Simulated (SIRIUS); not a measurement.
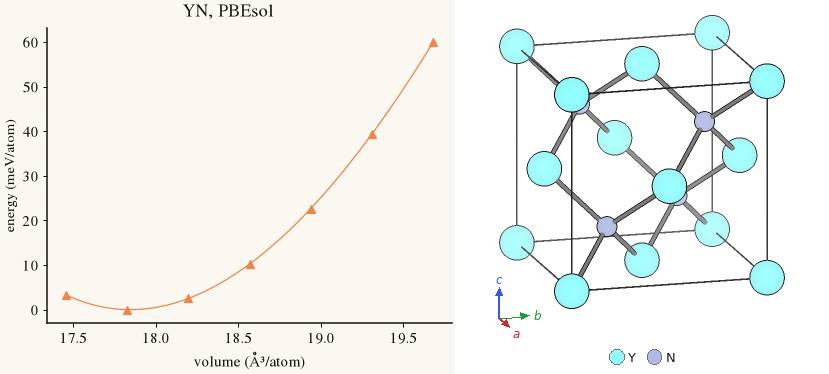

The picture above shows the energy against volume for YN, space group F-43m (No. 216). The conventional cell is drawn beside the plot.

The given structure:
```
CELL_PARAMETERS angstrom
0.00000 2.64799 2.64799
2.64799 0.00000 2.64799
2.64799 2.64799 0.00000
ATOMIC_POSITIONS crystal
Y 0.00000 0.00000 0.00000
N 0.25000 0.25000 0.25000
```

Computed with SIRIUS 7.10.0: plane-wave DFT, no spin polarisation; energies at scaled volumes of the given cell, shape and fractions fixed, counted from the fit's minimum, third-order Birch-Murnaghan fit. Level: PBEsol.

- k mesh: 9×9×9
- occupations: Fermi–Dirac
- smearing width: 0.05 eV
- potentials: dojo sr pbesol 0.4.1 standard
- wave cutoff: 1152 eV
- density cutoff: 4606 eV

This calculation gives: equilibrium volume 17.84 Å³/atom and bulk modulus 119 GPa.

Now Y is replaced by Al on all its sites, which gives AlN in the same structure. The second calculation uses k mesh 10×10×10. How do these quantities change?

The equilibrium volume falls from 17.84 to 10.48 Å³/atom (−41 %) and the bulk modulus rises from 119 to 201 GPa (+69 %).

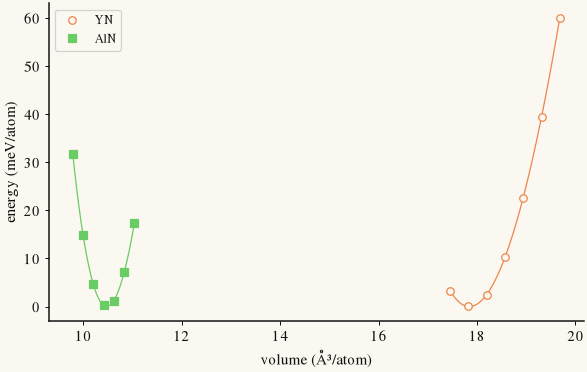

The two results together.

V0 and the bulk modulus come from third-order Birch–Murnaghan fits.

Of two timed runs behind this (PBEsol equation of state; inputs of 2 atoms), the shorter needed 2.3 min of wall time and the longer 5.7 min, on one thread of Arm Neoverse V1 or Arm Neoverse V2. The hosts were shared with other jobs, which can slow a run.
